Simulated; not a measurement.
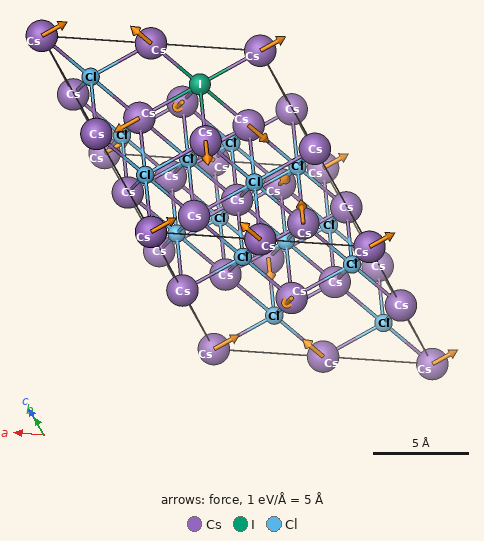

Starting geometry of a defect cell of composition Cs16ICl15 with the computed forces as orange arrows. The picture is a ball-and-stick view of the cell of the calculation, seen from a free direction.

Case: I on a Cl site (b), charge +0, atoms relaxed at the host's cell.

The calculation used DFT PBE, scalar-relativistic, plane waves, PAW.

Input file:
```yaml
crystal:
  lattice:
    - [8.4058580251, 8.4058580251, 0.0]
    - [8.4058580251, 0.0, -8.4058580251]
    - [0.0, 8.4058580251, -8.4058580251]
  atoms:
    - { symbol: Cs, position: [0.5, 0.5, 0.0] }
    - { symbol: Cs, position: [0.5, 0.5, 0.5] }
    - { symbol: Cs, position: [0.5, 0.0, 0.0] }
    - { symbol: Cs, position: [0.5, 0.0, 0.5] }
    - { symbol: Cs, position: [0.75, 0.75, 0.25] }
    - { symbol: Cs, position: [0.0, 0.5, 0.0] }
    - { symbol: Cs, position: [0.75, 0.75, 0.75] }
    - { symbol: Cs, position: [0.0, 0.5, 0.5] }
    - { symbol: Cs, position: [0.75, 0.25, 0.25] }
    - { symbol: Cs, position: [0.0, 0.0, 0.0] }
    - { symbol: Cs, position: [0.75, 0.25, 0.75] }
    - { symbol: Cs, position: [0.0, 0.0, 0.5] }
    - { symbol: Cs, position: [0.25, 0.75, 0.25] }
    - { symbol: Cs, position: [0.25, 0.75, 0.75] }
    - { symbol: Cs, position: [0.25, 0.25, 0.25] }
    - { symbol: Cs, position: [0.25, 0.25, 0.75] }
    - { symbol: I, position: [0.375, 0.875, 0.875] }
    - { symbol: Cl, position: [0.375, 0.875, 0.375] }
    - { symbol: Cl, position: [0.375, 0.375, 0.875] }
    - { symbol: Cl, position: [0.375, 0.375, 0.375] }
    - { symbol: Cl, position: [0.625, 0.125, 0.125] }
    - { symbol: Cl, position: [0.875, 0.875, 0.875] }
    - { symbol: Cl, position: [0.625, 0.125, 0.625] }
    - { symbol: Cl, position: [0.875, 0.875, 0.375] }
    - { symbol: Cl, position: [0.625, 0.625, 0.125] }
    - { symbol: Cl, position: [0.875, 0.375, 0.875] }
    - { symbol: Cl, position: [0.625, 0.625, 0.625] }
    - { symbol: Cl, position: [0.875, 0.375, 0.375] }
    - { symbol: Cl, position: [0.125, 0.125, 0.125] }
    - { symbol: Cl, position: [0.125, 0.125, 0.625] }
    - { symbol: Cl, position: [0.125, 0.625, 0.125] }
    - { symbol: Cl, position: [0.125, 0.625, 0.625] }
  host:
    lattice:
      - [4.2029290126, 0.0, 0.0]
      - [0.0, 4.2029290126, 0.0]
      - [0.0, 0.0, 4.2029290126]
    atoms:
      - { symbol: Cs, position: [0.0, 0.0, 0.0] }
      - { symbol: Cl, position: [0.5, 0.5, 0.5] }
basis:
  ecutwfc: 420
  xc_grid: 2
kpoints:
  mp_grid: { grid: [2, 2, 2], shift: [0.0, 0.0, 0.0] }
hamiltonian:
  xc: pbe
scf:
  occupations: { method: gaussian, width: 0.01 }
output:
  forces: true
  stress: false
  eigenvalues: true
  charged_corrections:
    defect_position: [0.375, 0.875, 0.875]
    epsilon: [[10.1863, 0.0, 0.0], [0.0, 10.1863, 0.0], [0.0, 0.0, 10.1863]]
relax:
  adjacent_minimum: "off"
  f_tol: 0.025
  max_steps: 45
```

Run as
```bash
dft run input.yaml --threads 4 --pin off --max-ram 6144MiB --backend cpu --events-out ev --progress --plain --runs-dir out
```

Q: Is this structure relaxed? If not, where do the atoms go?

A: It isn't relaxed: the largest force vector, on Cs atoms, is 0.31 eV/Å. The atoms end up moving mostly along the starting forces (cosine between the two patterns 0.90). The largest moves, 0.12 Å, are those of 8 atoms (Cs1, Cs3, Cs4, Cs7 and others). Cs3 goes along [1 1 1]. By element the largest moves are Cs 0.12 Å, Cl 0.05 Å. I stays in place. The lattice vectors keep their values. Near-neighbour distances that change, for instance: Cs10–I17 3.640 → 3.762 Å, Cs10–Cl21 3.640 → 3.518 Å, Cs10–Cl29 3.640 → 3.711 Å, Cs10–Cl22 3.640 → 3.601 Å. The energy falls by 0.150 eV per cell of the calculation in 3 geometry steps. The largest force component goes from 0.18 to 0.0007 eV/Å. The run took 92 s on 4 threads of Arm Neoverse N1 (shared host), peak memory 3.2 GiB.
